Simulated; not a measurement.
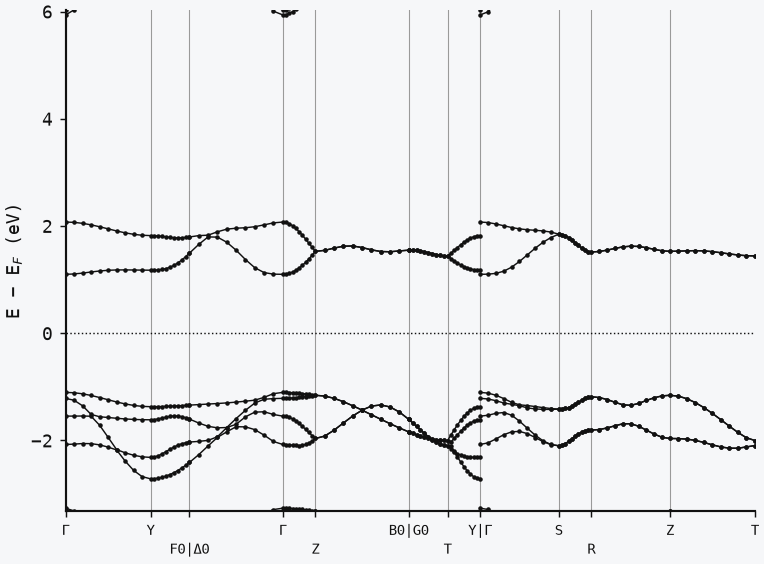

Band structure. Energies are counted from the Fermi level.

Q: Which system does the plot belong to?
A. Cl, space group Cmce (No. 64), 4 atoms in the cell; PBE
B. KF, space group Fm-3m, 2 atoms in the cell; PBE0
C. PbBrF, space group P4/nmm, 6 atoms in the cell; PBE0

A: A. The bands leave a gap. The gap along this path is 2.20 eV and direct: both edges lie at Γ. The top valence level at Γ is a single band, not degenerate (spin aside). The next level lies only 0.11 eV lower. The top valence band spans 0.9 eV and the lowest conduction band 0.7 eV.

Method: DFT, PBE, plane waves, PAW, no spin polarisation, 8×8×4 k mesh.

Run times: 3 timed runs behind this took 3.6 to 37 s of wall time each, on 2 threads of AMD EPYC 7R13 (Zen 3), plus one NVIDIA H100 GPU for 2 of the runs. Shared hosts; development build.
